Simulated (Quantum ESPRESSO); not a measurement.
# MoTe2: 7 runs along one coordinate

System: MoTe2 (P6₃/mmc, 6 atoms in the cell).
Method: Kohn-Sham DFT of a periodic cell, PBE, SSSP 1.3 efficiency PBE, no spin polarisation (Quantum ESPRESSO 7.5).

The 7 runs differ only in the geometry, by an even scaling of the cell at fixed fractional positions. The structure derives from an entry of the Crystallography Open Database.

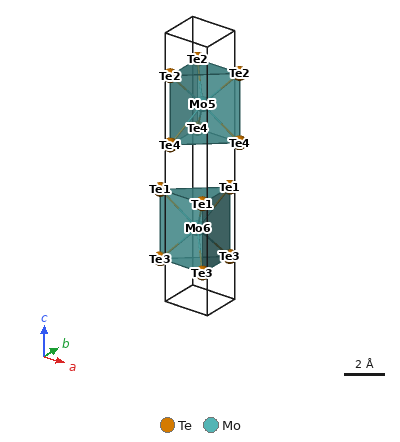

Figure 1. The structure of run 4 (polyhedral view of the cell of the calculation, seen slightly off an axis; polyhedra are completed across the faces of the cell; atoms are numbered from 1 in the order of the input).

**Input file of run 4**
```
&CONTROL
  calculation = 'scf'
  prefix = 'pwscf'
  outdir = './tmp'
  pseudo_dir = './pseudo'
  tprnfor = .true.
  tstress = .true.
  disk_io = 'low'
/
&SYSTEM
  ibrav = 0
  nat = 6
  ntyp = 2
  ecutwfc = 60
  ecutrho = 440
  nbnd = 36
  occupations = 'smearing'
  smearing = 'fd'
  degauss = 0.00367493
/
&ELECTRONS
  conv_thr = 1.2d-09
  electron_maxstep = 120
  mixing_beta = 0.5
/
ATOMIC_SPECIES
Te   127.6000 Te_pbe_v1.uspp.F.UPF
Mo    95.9500 Mo_ONCV_PBE-1.0.oncvpsp.upf
CELL_PARAMETERS angstrom
   3.5182000000    0.0000000000    0.0000000000
  -1.7591000000    3.0468505756    0.0000000000
   0.0000000000    0.0000000000   13.9736000000
ATOMIC_POSITIONS crystal
Te     0.6666666667    0.3333333333    0.3790000000
Te     0.3333333333    0.6666666667    0.8790000000
Te     0.6666666667    0.3333333333    0.1210000000
Te     0.3333333333    0.6666666667    0.6210000000
Mo     0.6666666667    0.3333333333    0.7500000000
Mo     0.3333333333    0.6666666667    0.2500000000
K_POINTS automatic
9 9 2 0 0 0
```

**File pp_density.in of run 4**
```
&INPUTPP
  prefix = 'pwscf'
  outdir = './tmp'
  filplot = 'density.dat'
  plot_num = 0
/
&PLOT
  nfile = 1
  filepp(1) = 'density.dat'
  iflag = 3
  output_format = 6
  fileout = 'density.cube'
/
```

**File pp_potential.in of run 4**
```
&INPUTPP
  prefix = 'pwscf'
  outdir = './tmp'
  filplot = 'potential.dat'
  plot_num = 11
/
&PLOT
  nfile = 1
  filepp(1) = 'potential.dat'
  iflag = 3
  output_format = 6
  fileout = 'potential.cube'
/
```

Command:
```bash
OMP_NUM_THREADS=1 mpirun -n 2 pw.x -nk 2 -in pw.in > pw.out
OMP_NUM_THREADS=1 mpirun -n 1 pp.x -in pp_density.in > pp_density.out
OMP_NUM_THREADS=1 mpirun -n 1 pp.x -in pp_potential.in > pp_potential.out
```

Run 6 has the same physical settings and fractional positions; its lattice vectors (Å) are:
```
   3.564497    0.000000    0.000000
  -1.782249    3.086945    0.000000
   0.000000    0.000000   14.157484
```

**Results, with one run withheld**

| run | volume per atom (Å³) | free energy per atom, from the lowest run given (meV) | pressure (GPa) | gap on the mesh (eV) |
| --- | --- | --- | --- | --- |
| 1 | 23.467 | 79.21 | 11.71 | 0.68 |
| 2 | 23.966 | 47.30 | 8.78 | 0.70 |
| 3 | 24.466 | 24.05 | 6.15 | 0.71 |
| 4 | 24.965 | 8.55 | 3.80 | 0.73 |
| 5 | 25.464 | 0.00 | 1.69 | 0.74 |
| 6 | 25.963 | ? | ? | ? |
| 7 | 26.463 | 0.96 | −1.90 | 0.76 |

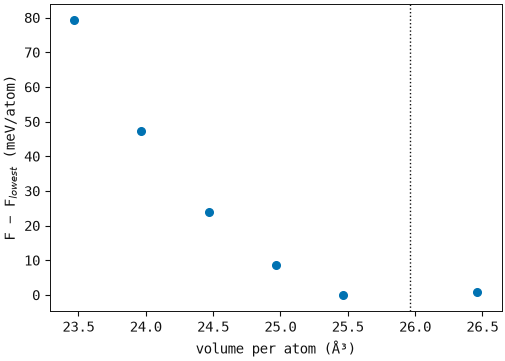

Figure 2. Free energy per atom of the runs given; the dotted line marks run 6.

What should run 6 give?

A cubic polynomial in V^(−2/3) (the Birch–Murnaghan form), fitted to the 6 runs given, misses them by at most 0.02 meV per atom. With x = V^(−2/3) − 0.11770 Å⁻², it reads F = 13.885 + 9317 x + 1.3498e+06 x² + 3.6225e+06 x³ (meV per atom). At run 6 it gives −2.32 meV per atom, and the run itself gives −2.31. The slope of the fit gives a pressure −dF/dV of −0.18 GPa there, and the run prints −0.20 GPa. The fit has its minimum at 25.912 Å³ per atom, where V d²F/dV² gives 94 GPa. Cell shape and fractional positions are held, so this is the stiffness under even scaling; the relaxed bulk modulus wasn't computed and can be far lower in a crystal of layers, chains or molecules like this one. The gap on the mesh goes, without turning, from 0.68 eV in run 1 to 0.76 eV in run 7; run 6 has 0.75 eV. These are gaps of this functional on this mesh, which can miss the band edges; they aren't the measured gap.

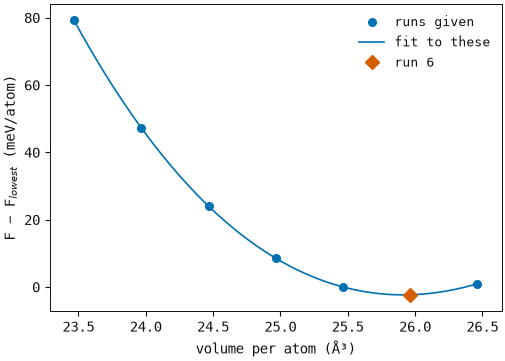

Figure 3. The fit and the withheld run.

**Some lines of the output (run 6)**
```
[...]
     total energy              =    -380.38645658 Ry
     total energy              =    -380.38922752 Ry
     total energy              =    -380.38871521 Ry
     total energy              =    -380.38891671 Ry
     total energy              =    -380.38890681 Ry
     total energy              =    -380.38891190 Ry
     total energy              =    -380.38891316 Ry
     total energy              =    -380.38891344 Ry
     total energy              =    -380.38891340 Ry
     the Fermi energy is     9.8520 ev
!    total energy              =    -380.38891345 Ry
     The total energy is F=E-TS. E is the sum of the following terms:
     Computing stress (Cartesian axis) and pressure
          total   stress  (Ry/bohr**3)                   (kbar)     P=       -1.99
```

Cost: 7 timed runs behind this (PBE single point; inputs of 6 atoms) took 50 to 62 s of wall time each (median 57 s), on 2 MPI ranks of Intel Xeon 6975P-C (Granite Rapids). The hosts were shared with other jobs.
